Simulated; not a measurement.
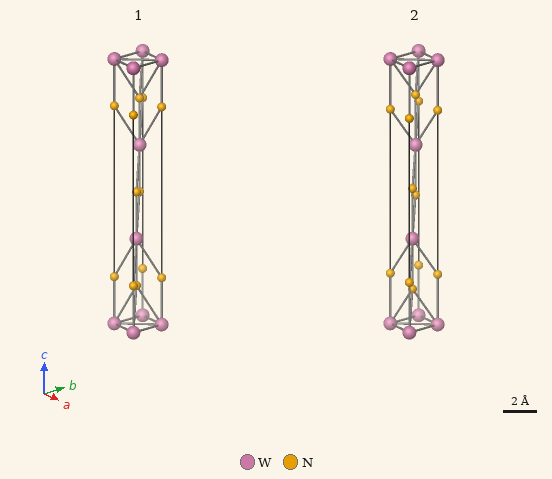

Two geometries of solid WN₂ (set up in R-3m), drawn at one scale. One is the start of a relaxation, the other its converged end. The picture is a ball-and-stick view of the conventional cell (3 times the calculation's cell), seen slightly off an axis. Lengths and directions refer to the drawn axes.

These are results of an electronic-structure code, DFT, PBE, plane-wave PAW, default files, scalar-relativistic, not measurements. Settings: plane-wave cutoff 420 eV; k-point mesh 19 × 19 × 19; occupations fermi dirac; smearing width 0.05 eV; no spin polarisation; atoms relaxed in a fixed cell; force threshold 0.02 eV/Å; at most 60 steps.

Which geometry has the lower energy?

Answer. Structure 2 is the relaxed one. The energy falls by 0.267 eV per cell of the calculation in 6 accepted moves (7 points after the start). Largest force component: 0.46 eV/Å at the start, under 0.0001 eV/Å at the end. 1 step only repeated the SCF at the same geometry. The largest moves, 0.21 Å, are those of N atoms. W stays in place. The cell doesn't change. Some distances before and after: N–W 2.903 → 3.114 Å, N–W 3.059 → 2.885 Å. The space group stays R-3m (No. 166). The run took 2.3 min on 1 thread of Arm Neoverse V1 (shared host), peak memory 0.71 GiB.
